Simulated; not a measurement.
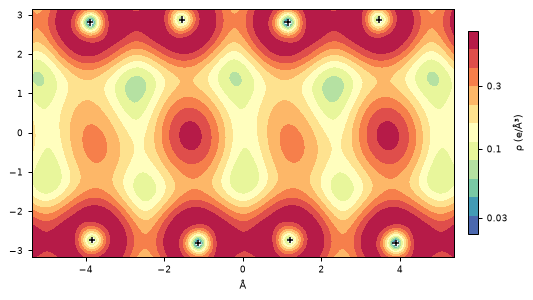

The valence pseudo-density on a plane through atoms (crosses mark nuclei in the plane).

Level of theory: DFT PBEsol, scalar-relativistic, plane waves, PAW.

Candidates:
A. BiTe, a = 4.55 Å, b = 4.60 Å, c = 6.47 Å, α = 90.00°, β = 90.00°, γ = 90.00°. Space group Immm; changed on purpose from its base cell (strain -0.0100 x Voigt [0, 0, 0, 1, 0, 0], atoms carried along); computed without spin polarisation.
B. P, a = 3.38 Å, b = 5.03 Å, c = 3.72 Å, α = 90.00°, β = 90.00°, γ = 90.00°. Space group Imma; a structure from a database of computed crystals, not necessarily the ambient phase; changed on purpose from its base cell (atom 1 (P) moved by (+0.000, -0.150) A along [1 1 0] and z); not relaxed (largest force 0.6 eV/Å); computed pressure about −6 GPa in this cell.

### Which system is this?

Candidate B: P on the (111) plane of the conventional cell, which holds P. P–P (2.34 Å): ρ at the midpoint is about 0.63 e/Å³.

Run times: of two timed runs behind this (PBEsol single point; inputs of 2 atoms), the shorter needed 13 s of wall time and the longer 17 s, on one thread of Intel Xeon 6975P-C (Granite Rapids) or Intel Xeon Platinum 8488C (Sapphire Rapids). The hosts were shared, and the program was a development build.
